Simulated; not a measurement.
```
Te Mo
1.0
     6.33000    0.00000    0.00000
     0.00000    3.46900    0.00000
    -0.94679    0.00000   13.82762
Te Mo
8 4
Cartesian
  5.4013 2.6018 8.3588
  -0.0181 0.8672 5.4688
  4.9099 0.8672 11.7728
  0.4733 2.6018 2.0548
  1.7550 2.6018 12.3826
  3.6282 0.8672 1.4450
  2.1916 0.8672 8.9658
  3.1917 2.6018 4.8618
  4.2299 2.6018 13.7253
  1.1533 0.8672 0.1023
  3.8493 0.8672 6.8225
  1.5339 2.6018 7.0051
```

Space group P2₁/m; not relaxed (largest force 0.4 eV/Å); computed pressure about −3 GPa in this cell.

Level of theory: Kohn-Sham DFT of a periodic cell, LDA, built-in PAW.

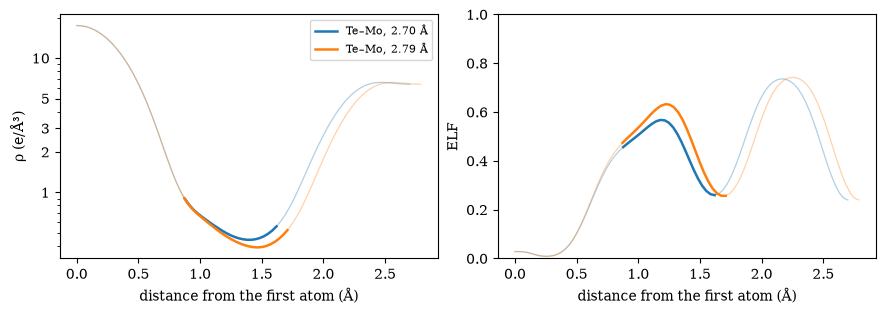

Te2Mo. Valence pseudo-density and ELF along straight lines between neighbouring atoms. Thin, pale parts lie inside the atomic spheres.

Core electrons are frozen (PAW), and the valence fields are smoothed inside the atomic spheres.

What can be read from the curves?

Te–Mo (2.70 Å): the density is about 0.45 e/Å³ at the midpoint; the ELF is about 0.50 at the midpoint.
Te–Mo (2.79 Å): ρ is about 0.4 e/Å³ halfway; the ELF is about 0.55 at the midpoint.

The LDA band structure behind this (12 atoms in its input) needed 2.2 min of wall time on 4 threads of Intel Xeon at 2.5 GHz (Skylake/Cascade Lake), with a peak memory of 2.6 GiB. The host was shared with other jobs. The program was a development build.
